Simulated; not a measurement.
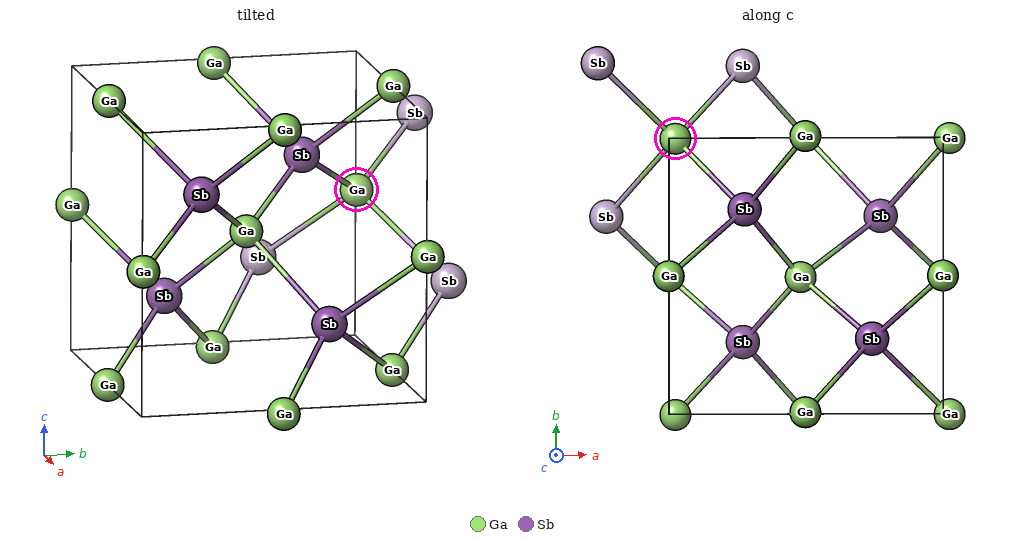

View slightly off an axis and along the c axis, drawn as a ball-and-stick model. The wireframe shows the unit cell. The neighbours of the ringed atom that lie outside the box are added in fainter colours.

The cell is given by a = 6.074 Å, b = 6.116 Å, c = 6.128 Å, α = 90.36°, β = 88.96°, γ = 89.85°.

Counted as bonded: Ga–Sb up to 3.12 Å (cut-off distances).

**Which compound is drawn?**

GaSb. The cell holds 4 Ga, 4 Sb, counting shared atoms by their share.

**Describe the site of the atom marked by a ring.**

It is a gallium atom, bonded to four Sb in a distorted tetrahedral arrangement at about 2.5 to 2.9 Å.

**Describe the environment of the Sb atoms.**

Four Ga in a distorted tetrahedral arrangement at about 2.3 to 2.9 Å.

**Does the bonding give isolated units, chains, sheets or a framework?**

The bonds build a three-dimensional framework.

**Which higher symmetry does the arrangement come close to?**

It is a distorted form of a face-centred cubic structure, space group F-43m (No. 216) within 0.60 Å: zinc blende (sphalerite type).

The initial geometry was a structure as deposited in the Crystallography Open Database. The cell was then strained or its atoms displaced on purpose. It went into a calculation with the program.

At this level of theory the cell isn't at rest (force components up to 3.3 eV/Å), so its distances can differ from those at equilibrium, the more so the softer the solid.

The r2SCAN single point behind this (8 atoms in its input) took 2.1 min of wall time on one thread of Arm Neoverse V1, with a peak memory of 0.97 GiB. Command: `dft run input.yaml --threads 1 --pin off --max-ram 2560MiB --backend cpu --events-out ev --progress --plain --runs-dir out`. The host was shared, and the program was a development build.
